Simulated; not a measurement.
Geometry relaxation, with input and output: CoSi2 (part 3 of 3)

Continued. System: CoSi2 (18 atoms in the cell). Method: DFT PBE, scalar-relativistic, plane waves, PAW, no spin polarisation; cutoff 420 eV, 1×1×6 k-mesh, Gaussian smearing of 0.05 eV. The structure derives from an entry of the Crystallography Open Database. It belongs to a series of runs on one base structure; here: wire along [1 1 1], 18 atoms a period.

Geometry of the input (Å; fractional positions):
```
12.3000  0.0000  0.0000
0.0000  13.1000  0.0000
0.0000  0.0000  9.2835
Co 0.6334  0.5000  0.0000
Si 0.4555  0.5000  0.5833
Si 0.5445  0.3553  0.4167
Si 0.3666  0.6447  0.7500
Co 0.4555  0.5000  0.3333
Si 0.6334  0.5000  0.2500
Si 0.5445  0.6447  0.4167
Si 0.3666  0.3553  0.7500
Co 0.3666  0.3553  0.0000
Co 0.5445  0.6447  0.6667
Si 0.3666  0.6447  0.2500
Si 0.5445  0.3553  0.9167
Si 0.4555  0.5000  0.0833
Co 0.3666  0.6447  0.0000
Co 0.5445  0.3553  0.6667
Si 0.3666  0.3553  0.2500
Si 0.5445  0.6447  0.9167
Si 0.6334  0.5000  0.7500
```

## Output, continued
```
  k-point 3: bands = ["-96.2005", "-96.2005", "-96.1667", "-96.1666", "-96.1359", "-96.1359", "-59.6850", "-59.6849", "-59.6383", "-59.6382", "-59.5923", "-59.5422", "-59.5267", "-59.5256", "-59.5253", "-59.4919", "-59.4267", "-59.4240", "-59.4239", "-59.4041", "-59.3891", "-59.3874", "-59.3150", "-59.3148", "-12.9881", "-12.9198", "-11.0384", "-10.8250", "-10.0926", "-9.6039", "-9.0974", "-8.8260", "-8.2653", "-7.6959", "-7.4393", "-6.7534", "-6.0191", "-5.7394", "-5.5580", "-5.4396", "-5.2809", "-4.9415", "-4.8413", "-4.7107", "-4.6107", "-4.4683", "-4.2306", "-4.1718", "-4.0708", "-3.8598", "-3.7757", "-3.7458", "-3.5656", "-3.5516", "-3.5265", "-3.3375", "-3.3280", "-3.2406", "-3.1825", "-3.0434", "-3.0194", "-2.9908", "-2.9050", "-2.8208", "-2.7843", "-2.7740", "-2.6148", "-2.5860", "-2.4222", "-2.4095", "-2.3754", "-2.2862", "-2.0235", "-1.9716", "-1.8200", "-1.3900", "-1.3741", "-1.1826", "-0.8795", "-0.8067", "-0.6297", "-0.5211", "-0.1272", "0.0769", "0.3362", "0.5169", "0.7589", "1.3647", "1.4044", "1.5216", "1.8675", "1.9129", "2.0516"]
--- Relaxed structure (21 steps of the walk, 21 accepted, 1 SCFs on fresh bases) ---
  F+E_penalty+E_count = -38376.97056280 eV   max|allowed force component| = 1.534e-2 eV/Å   (the final SCF, on the basis selected at the relaxed cell)
  cell:  # Å, volume = 1357.2328 Å³
    - [12.3, 0.0, 8.716049978726086e-112]
    - [0.0, 13.1, 0.0]
    - [6.5785073781235055e-112, 0.0, 8.423215943104513]
  atoms:
    - { symbol: Co, position: [0.6542499573502176, 0.5, 0.004458317020061824] }
    - { symbol: Si, position: [0.41495209873696887, 0.5, 0.5682885698670027] }
    - { symbol: Si, position: [0.5450882881176969, 0.36861869387908996, 0.43596574205817434] }
    - { symbol: Si, position: [0.3167886090323598, 0.5959127704807069, 0.7675141754745112] }
    - { symbol: Co, position: [0.42538642555206624, 0.5, 0.30774341245432507] }
    - { symbol: Si, position: [0.6183877153082517, 0.5, 0.2709303892698483] }
    - { symbol: Si, position: [0.5450882881176969, 0.6313813061209101, 0.43596574205817434] }
    - { symbol: Si, position: [0.3167886090323598, 0.4040872295192932, 0.7675141754745112] }
    - { symbol: Co, position: [0.4084049205795939, 0.3453881743501279, -0.029276029140896387] }
    - { symbol: Co, position: [0.49506607895747273, 0.6342682847116344, 0.6941746210002768] }
    - { symbol: Si, position: [0.43097002580318045, 0.667143863294247, 0.22371146901892042] }
    - { symbol: Si, position: [0.583863256070308, 0.3485630845532487, 0.9377117536565089] }
    - { symbol: Si, position: [0.4665549998451524, 0.5, 0.04082804896227529] }
    - { symbol: Co, position: [0.4084049205795939, 0.654611825649872, -0.029276029140896387] }
    - { symbol: Co, position: [0.49506607895747273, 0.3657317152883654, 0.6941746210002768] }
    - { symbol: Si, position: [0.43097002580318045, 0.3328561367057531, 0.22371146901892042] }
    - { symbol: Si, position: [0.583863256070308, 0.6514369154467512, 0.9377117536565089] }
    - { symbol: Si, position: [0.5932592393861208, 0.5, 0.7481477983914961] }
--- Löwdin populations: 18 sites ---
  site symbol       q [e]
     0     Co     16.6273
     1     Si      3.9276
     2     Si      4.0308
     3     Si      4.0902
     4     Co     16.6249
     5     Si      4.0566
     6     Si      4.0308
     7     Si      4.0902
     8     Co     16.6611
     9     Co     16.6499
    10     Si      4.0835
    11     Si      4.0821
    12     Si      3.8048
    13     Co     16.6611
    14     Co     16.6499
    15     Si      4.0835
    16     Si      4.0821
    17     Si      3.8796
  spilling = 0.012561 (of n_electrons = 150.000000)
```

## File populations.tsv
```
# site	symbol	l	j	q
# orbitals = lowdin
# n_electrons = 150.000000
# spilling = 0.012561
0	Co	0_3S	-	1.975482
0	Co	0_4S	-	0.539199
0	Co	1_3P	-	5.988251
0	Co	2_3D	-	8.124376
1	Si	0_3S	-	1.258180
1	Si	1_3P	-	2.669456
2	Si	0_3S	-	1.390695
2	Si	1_3P	-	2.640061
3	Si	0_3S	-	1.554304
3	Si	1_3P	-	2.535857
4	Co	0_3S	-	1.971584
4	Co	0_4S	-	0.512334
4	Co	1_3P	-	5.991382
4	Co	2_3D	-	8.149588
5	Si	0_3S	-	1.397647
5	Si	1_3P	-	2.658917
6	Si	0_3S	-	1.390695
6	Si	1_3P	-	2.640061
7	Si	0_3S	-	1.554304
7	Si	1_3P	-	2.535857
8	Co	0_3S	-	1.971103
8	Co	0_4S	-	0.576639
8	Co	1_3P	-	5.986792
8	Co	2_3D	-	8.126529
9	Co	0_3S	-	1.973509
9	Co	0_4S	-	0.579019
9	Co	1_3P	-	5.989048
9	Co	2_3D	-	8.108287
10	Si	0_3S	-	1.502113
10	Si	1_3P	-	2.581434
11	Si	0_3S	-	1.554642
11	Si	1_3P	-	2.527480
12	Si	0_3S	-	1.258367
12	Si	1_3P	-	2.546434
13	Co	0_3S	-	1.971103
13	Co	0_4S	-	0.576639
13	Co	1_3P	-	5.986792
13	Co	2_3D	-	8.126529
14	Co	0_3S	-	1.973509
14	Co	0_4S	-	0.579019
14	Co	1_3P	-	5.989048
14	Co	2_3D	-	8.108287
15	Si	0_3S	-	1.502113
15	Si	1_3P	-	2.581434
16	Si	0_3S	-	1.554642
16	Si	1_3P	-	2.527480
17	Si	0_3S	-	1.395805
17	Si	1_3P	-	2.483806
```

## Trajectory as extended XYZ (Å, eV, eV/Å), 6 of the 22 frames kept, from step=1 to step=22
```
18
Lattice="12.3000 0.0000 0.0000 0.0000 13.1000 0.0000 0.0000 0.0000 9.2835" Properties=species:S:1:pos:R:3:forces:R:3 step=1 energy=-38373.83342 pressure_GPa=-1.76
Co    7.7911    6.5500    0.0000   -0.1165   0.0000   0.0999
Si    5.6030    6.5500    5.4154   -0.0784   0.0000   0.4982
Si    6.6970    4.6550    3.8681   -0.3753   0.3951   0.1267
Si    4.5089    8.4450    6.9626    1.2143  -0.8526   0.3625
Co    5.6030    6.5500    3.0945   -0.5590   0.0000  -0.1708
Si    7.7911    6.5500    2.3209   -0.7501   0.0000  -0.0156
Si    6.6970    8.4450    3.8681   -0.3753  -0.3951   0.1267
Si    4.5089    4.6550    6.9626    1.2143   0.8526   0.3625
Co    4.5089    4.6550    0.0000    1.0331   0.2842   0.0173
Co    6.6970    8.4450    6.1890    0.0653  -0.3244  -0.1624
Si    4.5089    8.4450    2.3209    0.9092  -0.6711  -0.3533
Si    6.6970    4.6550    8.5099   -1.0980   1.0149   0.1550
Si    5.6030    6.5500    0.7736   -0.5591   0.0000  -0.7562
Co    4.5089    8.4450    0.0000    1.0331  -0.2842   0.0173
Co    6.6970    4.6550    6.1890    0.0653   0.3244  -0.1624
Si    4.5089    4.6550    2.3209    0.9092   0.6711  -0.3533
Si    6.6970    8.4450    8.5099   -1.0980  -1.0149   0.1550
Si    7.7911    6.5500    6.9626   -1.4340   0.0000   0.0525
18
Lattice="12.3000 0.0000 0.0000 0.0000 13.1000 0.0000 0.0000 0.0000 8.8790" Properties=species:S:1:pos:R:3:forces:R:3 step=5 energy=-38375.88699 pressure_GPa=0.01
Co    7.7765    6.5500    0.0835    0.0867   0.0000  -0.0582
Si    5.6797    6.5500    5.0892    0.0103   0.0000   0.1912
Si    6.6283    4.6405    3.6666    0.0384   0.0294  -0.0437
Si    4.6357    7.9714    6.7094   -0.0622  -0.0808  -0.0900
Co    5.2628    6.5500    2.9183   -0.0283   0.0000  -0.0006
Si    7.4483    6.5500    2.3006   -0.0416   0.0000   0.0349
Si    6.6283    8.4595    3.6666    0.0384  -0.0294  -0.0437
Si    4.6357    5.1286    6.7094   -0.0622   0.0808  -0.0900
Co    4.6166    4.5571   -0.0358    0.0624  -0.0342  -0.0119
Co    6.7588    8.3914    5.9340   -0.0309  -0.0002  -0.0248
Si    4.8000    8.6096    2.1499   -0.0252  -0.0128   0.0332
Si    6.6719    4.7372    8.2484    0.0337   0.0362   0.0715
Si    5.3603    6.5500    0.6157   -0.0508   0.0000   0.0023
Co    4.6166    8.5429   -0.0358    0.0624   0.0342  -0.0119
Co    6.7588    4.7086    5.9340   -0.0309   0.0002  -0.0248
Si    4.8000    4.4904    2.1499   -0.0252   0.0128   0.0332
Si    6.6719    8.3628    8.2484    0.0337  -0.0362   0.0715
Si    7.6677    6.5500    6.6799   -0.0088   0.0000  -0.0381
18
Lattice="12.3000 0.0000 0.0000 0.0000 13.1000 0.0000 0.0000 0.0000 8.7912" Properties=species:S:1:pos:R:3:forces:R:3 step=9 energy=-38375.95204 pressure_GPa=-0.02
Co    7.8894    6.5500    0.0912    0.0419   0.0000  -0.0812
Si    5.6851    6.5500    5.0276   -0.1322   0.0000   0.1327
Si    6.6570    4.6475    3.6256   -0.0187  -0.0181  -0.0016
Si    4.5017    7.8514    6.6762   -0.0307  -0.0086  -0.1305
Co    5.2219    6.5500    2.8754   -0.0460   0.0000  -0.0378
Si    7.4283    6.5500    2.2772   -0.0278   0.0000   0.0006
Si    6.6570    8.4525    3.6256   -0.0187   0.0181  -0.0016
Si    4.5017    5.2486    6.6762   -0.0307   0.0086  -0.1305
Co    4.7512    4.4393   -0.0924    0.0545   0.0845  -0.0365
Co    6.6262    8.3886    5.9081   -0.1253  -0.0190   0.0590
Si    4.8169    8.5970    2.0879    0.0197  -0.0315  -0.0048
Si    6.8048    4.7552    8.2448    0.1142  -0.0553   0.0752
Si    5.2633    6.5500    0.5609    0.0583   0.0000  -0.0106
Co    4.7512    8.6607   -0.0924    0.0545  -0.0845  -0.0365
Co    6.6262    4.7114    5.9081   -0.1253   0.0190   0.0590
Si    4.8169    4.5030    2.0879    0.0197   0.0315  -0.0048
Si    6.8048    8.3448    8.2448    0.1142   0.0553   0.0752
Si    7.6142    6.5500    6.5971    0.0785   0.0000   0.0747
18
Lattice="12.3000 0.0000 0.0000 0.0000 13.1000 0.0000 0.0000 0.0000 8.5385" Properties=species:S:1:pos:R:3:forces:R:3 step=14 energy=-38376.73546 pressure_GPa=-0.07
Co    8.0087    6.5500    0.1765   -0.2165   0.0000  -0.1116
Si    5.4377    6.5500    4.8917   -0.1400   0.0000   0.0078
Si    6.5667    4.6643    3.6487    0.0089   0.0921  -0.1294
Si    4.0795    7.8182    6.4559   -0.0542  -0.1138  -0.1665
Co    5.2324    6.5500    2.7080   -0.0178   0.0000  -0.1341
Si    7.5340    6.5500    2.3940   -0.1399   0.0000  -0.0695
Si    6.5667    8.4357    3.6487    0.0089  -0.0921  -0.1294
Si    4.0795    5.2818    6.4559   -0.0542   0.1138  -0.1665
Co    5.0285    4.4501   -0.3200    0.2203   0.0454   0.0283
Co    6.2607    8.3614    5.9109   -0.1232   0.0424   0.1189
Si    4.9801    8.5828    1.8391    0.1614   0.0422   0.1538
Si    7.1935    4.5714    8.0855   -0.0219   0.0931   0.0579
Si    5.6154    6.5500    0.3970    0.0399   0.0000   0.0426
Co    5.0285    8.6499   -0.3200    0.2203  -0.0454   0.0283
Co    6.2607    4.7386    5.9109   -0.1232  -0.0424   0.1189
Si    4.9801    4.5172    1.8391    0.1614  -0.0422   0.1538
Si    7.1935    8.5286    8.0855   -0.0219  -0.0931   0.0579
Si    7.3718    6.5500    6.5008    0.0924   0.0000   0.1393
18
Lattice="12.3000 0.0000 0.0000 0.0000 13.1000 0.0000 0.0000 0.0000 8.4158" Properties=species:S:1:pos:R:3:forces:R:3 step=18 energy=-38376.94625 pressure_GPa=-0.03
Co    8.0708    6.5500    0.0691   -0.2033   0.0000  -0.3750
Si    5.0574    6.5500    4.7791    0.1402   0.0000   0.0561
Si    6.7287    4.8340    3.6790   -0.1216  -0.0153   0.0154
Si    3.8784    7.8132    6.4565   -0.0424  -0.0163   0.0434
Co    5.2361    6.5500    2.6045    0.0677   0.0000  -0.1453
Si    7.6207    6.5500    2.2996   -0.0101   0.0000  -0.0340
Si    6.7287    8.2660    3.6790   -0.1216   0.0153   0.0154
Si    3.8784    5.2868    6.4565   -0.0424   0.0163   0.0434
Co    5.0158    4.5417   -0.2432    0.1057  -0.0080   0.0145
Co    6.0679    8.3025    5.8392    0.1301  -0.1014  -0.0279
Si    5.3120    8.7356    1.8894    0.0077  -0.0244  -0.0014
Si    7.1796    4.5975    7.8567   -0.0060  -0.1369   0.1575
Si    5.7487    6.5500    0.3516    0.0150   0.0000   0.0299
Co    5.0158    8.5583   -0.2432    0.1057   0.0080   0.0145
Co    6.0679    4.7975    5.8392    0.1301   0.1014  -0.0279
Si    5.3120    4.3644    1.8894    0.0077   0.0244  -0.0014
Si    7.1796    8.5025    7.8567   -0.0060   0.1369   0.1575
Si    7.3191    6.5500    6.2675   -0.1561   0.0000   0.0655
18
Lattice="12.3000 0.0000 0.0000 0.0000 13.1000 0.0000 0.0000 0.0000 8.4232" Properties=species:S:1:pos:R:3:forces:R:3 step=22 energy=-38376.97056 pressure_GPa=-0.00
Co    8.0473    6.5500    0.0376    0.0153   0.0000  -0.0109
Si    5.1039    6.5500    4.7868   -0.0115   0.0000  -0.0023
Si    6.7046    4.8289    3.6722    0.0068   0.0035   0.0134
Si    3.8965    7.8065    6.4649    0.0021  -0.0044  -0.0060
Co    5.2323    6.5500    2.5922    0.0129   0.0000   0.0115
Si    7.6062    6.5500    2.2821   -0.0070   0.0000  -0.0016
Si    6.7046    8.2711    3.6722    0.0068  -0.0035   0.0134
Si    3.8965    5.2935    6.4649    0.0021   0.0044  -0.0060
Co    5.0234    4.5246   -0.2466    0.0072   0.0153  -0.0106
Co    6.0893    8.3089    5.8472    0.0031   0.0068   0.0017
Si    5.3009    8.7396    1.8844   -0.0110   0.0042   0.0025
Si    7.1815    4.5662    7.8985   -0.0047  -0.0023   0.0003
Si    5.7386    6.5500    0.3439   -0.0063   0.0000  -0.0039
Co    5.0234    8.5754   -0.2466    0.0072  -0.0153  -0.0106
Co    6.0893    4.7911    5.8472    0.0031  -0.0068   0.0017
Si    5.3009    4.3604    1.8844   -0.0110  -0.0042   0.0025
Si    7.1815    8.5338    7.8985   -0.0047   0.0023   0.0003
Si    7.2971    6.5500    6.3018   -0.0106   0.0000   0.0047
```

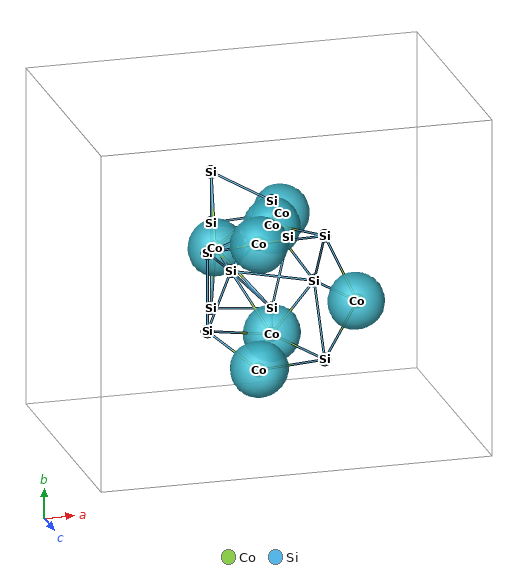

Fig. 1: Isosurface of the valence pseudo-density at 0.8 e/Å³ (cyan), seen from the side, at a tilt. Sticks mark near contacts. At this value the density breaks into separate islands; it holds about 55 % of the electrons treated as valence (semicore included). It is pinched off along the Co–Si (2.16 Å), Si–Si (2.32 Å), Co–Si (2.20 Å) and Co–Si (2.26 Å) contacts. On the grid the lowest density along these lines, outside the cores, is 0.56 e/Å³ (Co–Si, 2.16 Å), 0.49 e/Å³ (Si–Si, 2.32 Å), 0.53 e/Å³ (Co–Si, 2.20 Å) and 0.54 e/Å³ (Co–Si, 2.26 Å). The plotted fields are those of the smooth pseudo-waves, so they aren't physical inside the PAW spheres.

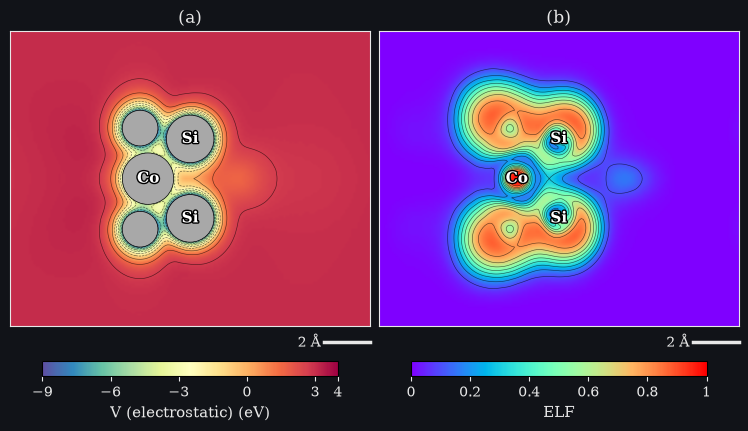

Fig. 2: (a) electrostatic potential energy of an electron; (b) ELF on the (101̄) plane of the calculation cell, a cut from vacuum to vacuum. Grey discs, where drawn, cover atomic cores. The section cuts through Si and Co sites. The strong features right at Co lie inside the PAW spheres (semicore, d or f shells) and say nothing about bonding.

## Key numbers

- outcome: converged
- electrons treated: 150
- free energy: −38376.9706 eV
- Fermi energy: −1.640 eV
- gap on the k-point mesh: 0.08 eV
- final volume: 1357.23 Å³
- largest force (length of the vector) at the end: 0.020 eV/Å
- wall time: 8.1 min (CPU time 26 min)
- peak memory: 2.6 GiB

## Notes

Warnings of the run: the exchange-correlation potential is rough where the density is thin. The run has no spin polarisation, so a magnetic state may lie lower.

Hardware: 4 threads of Intel Xeon Platinum 8259CL (Skylake/Cascade Lake). The host was shared with other jobs. The program was a development build.
